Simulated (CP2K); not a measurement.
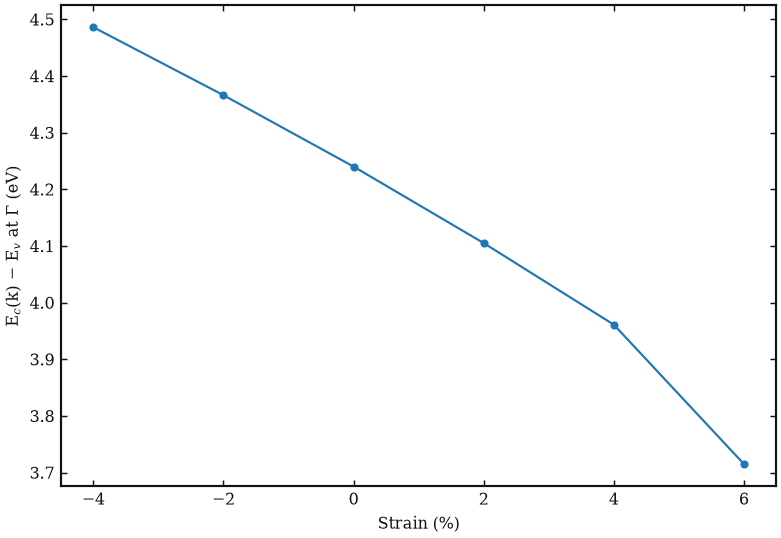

Lowest conduction level at Γ, counted from the valence-band top at Γ.

System: wurtzite AlN, space group P6_3mc (No. 186), 4 atoms in the cell; unstrained, a = 3.113 Å, c = 4.981 Å (hexagonal axes). The cell is strained along z by the value listed, with the other lengths fixed. The atoms keep their fractional positions. CP2K; PBE, POTENTIAL_UZH Al GTH-PBE-q3, N GTH-PBE-q5; TZVP-MOLOPT-PBE-GTH basis, no spin polarisation, no spin-orbit coupling, 10×10×6 k mesh, Fermi-Dirac smearing of 0.05 eV.

Question: How does this level move from −4 % to +6 %?

Answer: Γ falls by 0.77 eV.

The values:
```
strain  Γ (eV)  gap on the mesh (eV)
  −4 %    4.49                  4.49
  −2 %    4.37                  4.37
   0 %    4.24                  4.24
  +2 %    4.11                  4.11
  +4 %    3.96                  3.96
  +6 %    3.72                  3.71
```

The valence top at Γ is single at −4 % and twofold at +6 %, so the reference level changes its character along the series. The basis of atomic orbitals isn't converged, which shifts gaps and empty levels. LDA, GGA and most meta-GGA functionals understate gaps. L, M and A are left out: the lowest level there has a kink along the series, as when two levels cross.

Timing: 6 timed runs behind this (inputs of 4 atoms) took 48 to 53 s of wall time each (median 51 s), on one thread of Arm Neoverse V2. Launch command: `OMP_NUM_THREADS=1 cp2k.psmp -i aln_charges.inp -o aln_charges.out`. The hosts were shared, so the times are rough.
